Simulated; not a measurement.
```
CELL_PARAMETERS angstrom
3.07569 0.00000 0.00000
-1.53785 2.66363 0.00000
0.00000 0.00000 10.07065
ATOMIC_POSITIONS crystal
Si 0.66667 0.33333 0.93784
Si 0.33333 0.66667 0.43784
Si 0.00000 0.00000 0.68789
Si 0.00000 0.00000 0.18789
C 0.66667 0.33333 0.74980
C 0.33333 0.66667 0.24980
C 0.00000 0.00000 0.50046
C 0.00000 0.00000 0.00046
```

Space group P6₃mc; a cell that goes back to a database of computed crystals (as listed there, or changed since), not necessarily the ambient phase; computed pressure about 4 GPa in this cell.

All numbers below come from DFT PBE, scalar-relativistic, plane waves, PAW.

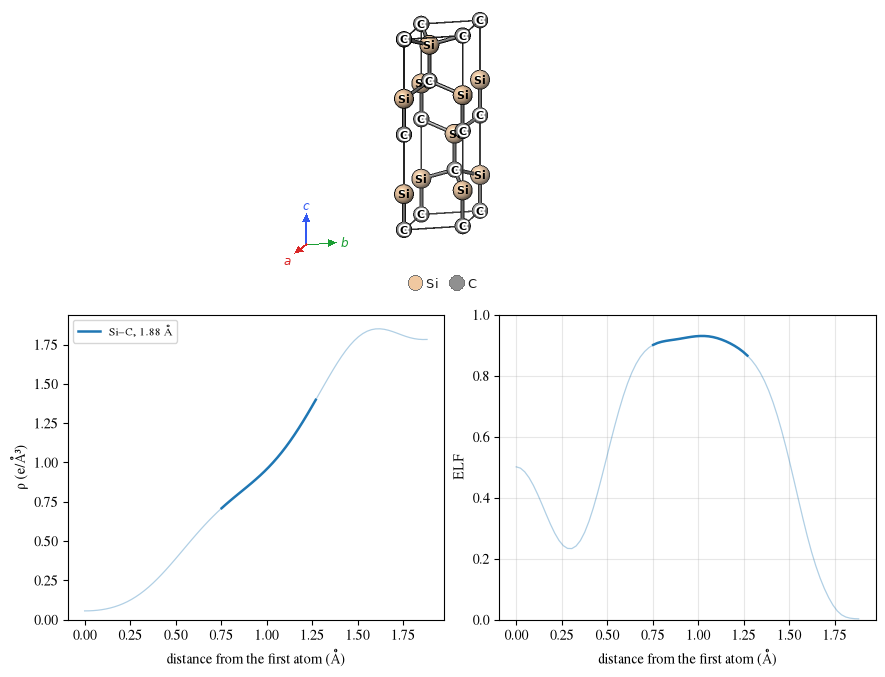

SiC. Valence charge density (pseudo) and ELF along straight lines between neighbouring atoms. Thin, pale parts lie inside the atomic spheres. The structure is drawn too.

Core electrons are frozen (PAW), and the valence fields are smoothed inside the atomic spheres.

> What can be read from the curves?

Si–C (1.88 Å): ρ is about 0.89 e/Å³ halfway; the ELF peaks at about 0.95 between the atoms; localised, covalent bonding.

Time and hardware: a run of the PBE single point behind this (8 atoms in its input) needed 3.2 s of wall time on 2 threads of Intel Xeon 6975P-C (Granite Rapids), with a peak memory of 0.43 GiB. The host was shared, so the time is rough. The program was a development build.
